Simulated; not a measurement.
System: substitution (removed Ga, added Ti) in GaP.

Structure:
```yaml
crystal:
  lattice:
    - [0.00000, 2.72580, 2.72580]
    - [2.72580, 0.00000, 2.72580]
    - [2.72580, 2.72580, 0.00000]
  atoms:
    - { symbol: Ga, position: [0.00000, 0.00000, 0.00000] }
    - { symbol: P, position: [0.75000, 0.75000, 0.75000] }
```

How it was computed, with an electronic-structure code: charge states of a point defect in a periodic supercell, each relaxed, energies over the elements' standard states with the Fermi level at the host's valence band top, point-charge and potential alignment terms added, no band filling term, levels over that top; plane waves with PAW datasets; energies extrapolated to zero smearing. Level: r2SCAN, allowed.

host atoms in supercell 32; wave cutoff 500 eV; k mesh 2×2×2; occupations Gaussian; smearing width 0.01 eV; k shift (0.5, 0.5, 0.5) (mesh steps); start displacement 0.06 Å; defect kind substitution; removed element Ga; added element Ti; defect place (0, 0, 0) (fraction of the host cell vector); host gap 1.844 eV; static dielectric xx yy zz (11.39, 11.39, 11.39).

Predict the formation energy of each charge state against the Fermi level.

The stable charge changes at 0.51 eV (+1/0) and 1.30 eV (0/−1) above the valence band top. The lowest state is +1 at the valence band top, 0 at mid-gap and −1 at the conduction band bottom, 1.84 eV higher. With the Fermi level at mid-gap the formation energy is 0.5 eV against the elements' standard states.

| charge | formation energy with the Fermi level at the valence band top (eV) |
| --- | --- |
| +1 | −0.05 |
| 0 | 0.46 |
| −1 | 1.76 |

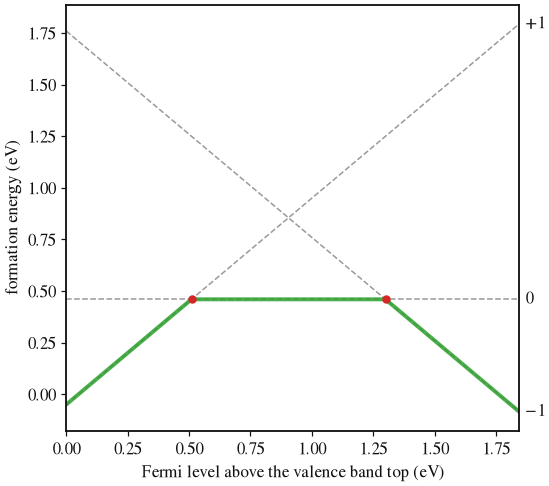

The thick line follows the lowest charge state; the axis spans the host's computed gap.

Limits of the calculation: a crossing between the sampled k points may be missed; charged cell in a neutralising background; coarse k mesh; potential alignment in doubt; random start near the defect, other minima possible; small supercell; starting moments lost; state may not be the lowest.

Wall times with 32 atoms in the input: r2SCAN single point, 15 s; r2SCAN relaxation (3 runs), 6.1 to 9.9 min each. They ran on 8 threads of Intel Xeon at 2.5 GHz (Skylake/Cascade Lake). Launch command: `dft run input.yaml --threads 8 --pin off --max-ram 20480MiB --backend cpu --events-out ev --progress --plain --runs-dir out`. Each time covers all that its run computed. The machines were shared, and the program was a development build.
